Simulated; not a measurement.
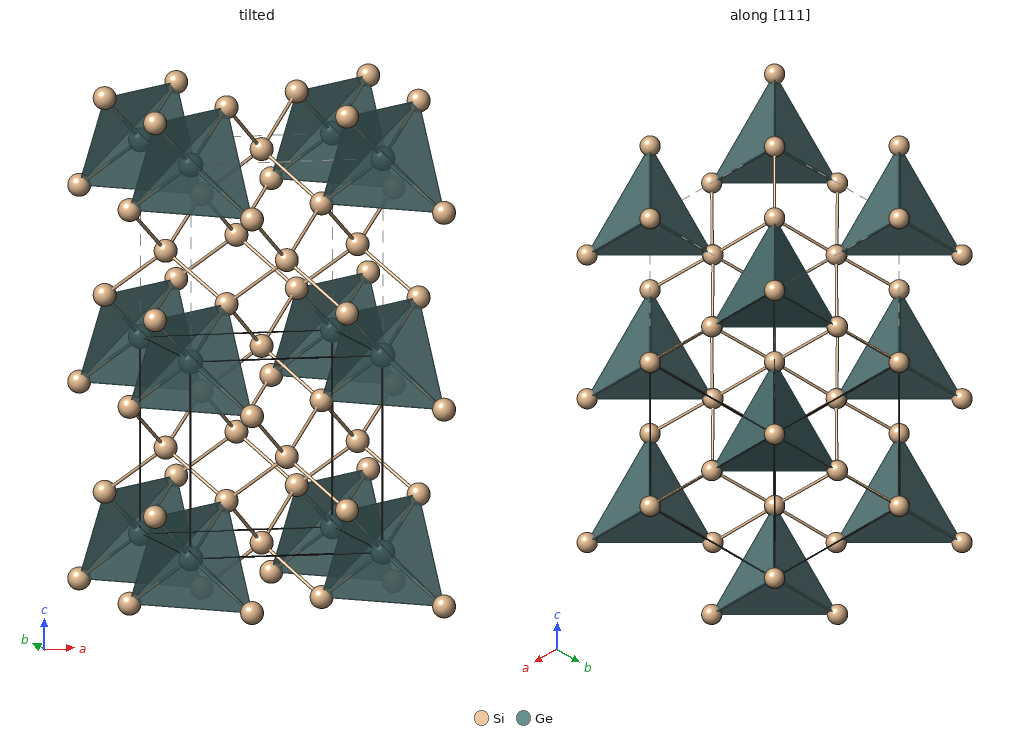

The image is a polyhedral drawing of a crystal, viewed slightly off an axis and along [111]. The drawing covers 1×1×2 cells, and the solid lines enclose one conventional unit cell. Some neighbours outside the box are added. Cell: a = 5.465 Å, b = 5.465 Å, c = 5.465 Å, α = 90.00°, β = 90.00°, γ = 90.00°.

In words:

The compound is Si7Ge. The symmetry is that of P-43m (No. 215), on a primitive cubic lattice. Atoms per cell: 8 (7 Si, 1 Ge). The polyhedra are GeSi4 tetrahedra; they share no atoms with one another. Each Ge has four Si in a tetrahedral arrangement at about 2.4 Å. Si takes two kinds of site: 4e with three Si and one Ge in a tetrahedral arrangement (about 2.4 Å to Si, 2.4 Å to Ge); 3c with four Si in a tetrahedral arrangement at about 2.4 Å. The bonds build a three-dimensional framework.

It goes back to a structure listed in the Materials Project. Earlier steps of the study may have refined or changed the cell and positions. It was run through an electronic-structure code as a DFT input.

Run time: the r2SCAN single point behind this (8 atoms in its input) needed 4.8 s of wall time on one thread of Intel Xeon 6975P-C (Granite Rapids), with a peak memory of 0.64 GiB. The host was shared, and the program was a development build.
